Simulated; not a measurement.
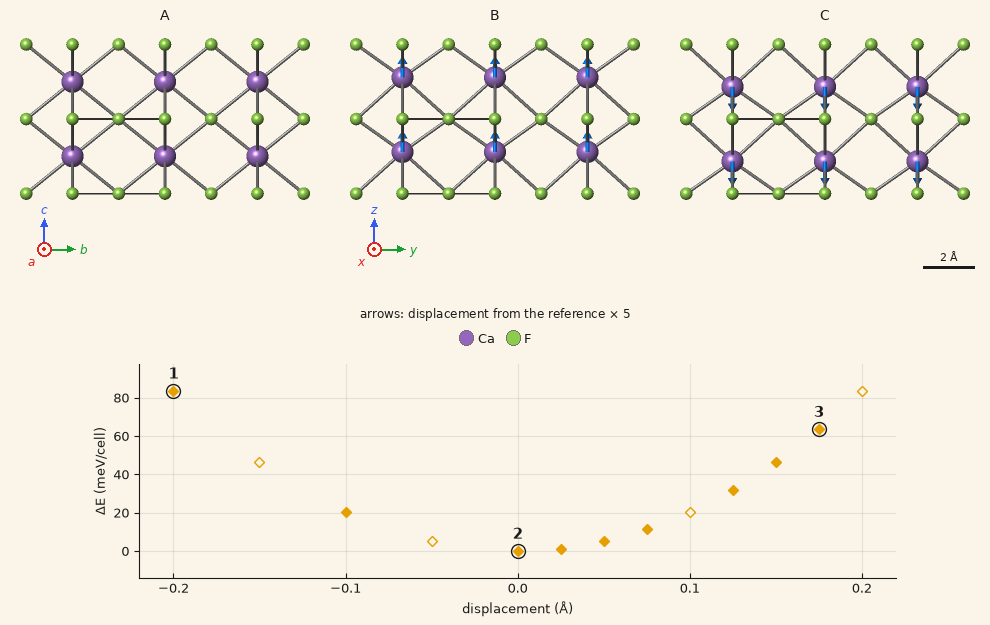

Energy scan for crystalline CaF2 (P4/mmm), in which the whole Ca sublattice is shifted rigidly, along Cartesian [0 0 1], all else fixed. The frames are shuffled; the numbered points of the plot belong to them. Hollow markers are points alike by symmetry, not computed again. A ball-and-stick model of the cell of the calculation, repeated 2 × 2 × 2 with one cell outlined, seen along the a axis. Blue arrows: displacements from the reference.

Computed with an electronic-structure code, DFT r2SCAN, scalar-relativistic, plane waves, PAW. Settings: plane-wave cutoff 500 eV; k-point mesh 6 × 6 × 8; occupations gaussian; smearing width 0.05 eV; no spin polarisation. Energies (free energies at the smearing named) are counted from the relaxed crystal.

Question: Match the frames to the points.

Answer: Point 1 is frame C (the displacement −0.20 Å, 83.6 meV/cell); 2 is frame A (the displacement 0.00 Å, 0.0 meV/cell); 3 is frame B (the displacement 0.175 Å, 63.5 meV/cell). Of the computed points the lowest is at the displacement 0.00 Å, 0.0 meV/cell. At the ends of the scan the energy is 83.6 meV/cell (−0.20 Å) and 83.6 meV/cell (0.20 Å). A fit over the points gives a curvature at zero of about 4.1 eV/Å² per cell. The well is symmetric. At the highest point the shortest interatomic distance is 2.25 Å, against 2.37 Å in the reference. The distortion takes the space group from P4/mmm to P4mm.

Timing: 9 of the runs behind this (r2SCAN single point; inputs of 3 atoms) took 11 to 16 s of wall time each (median 12 s), on one thread of Intel Xeon at 2.5 GHz (Skylake/Cascade Lake). Launch command: `dft run input.yaml --threads 1 --pin off --max-ram 2560MiB --backend cpu --events-out ev --progress --plain --runs-dir out`. The hosts were shared, so the times are rough. The program was a development build.
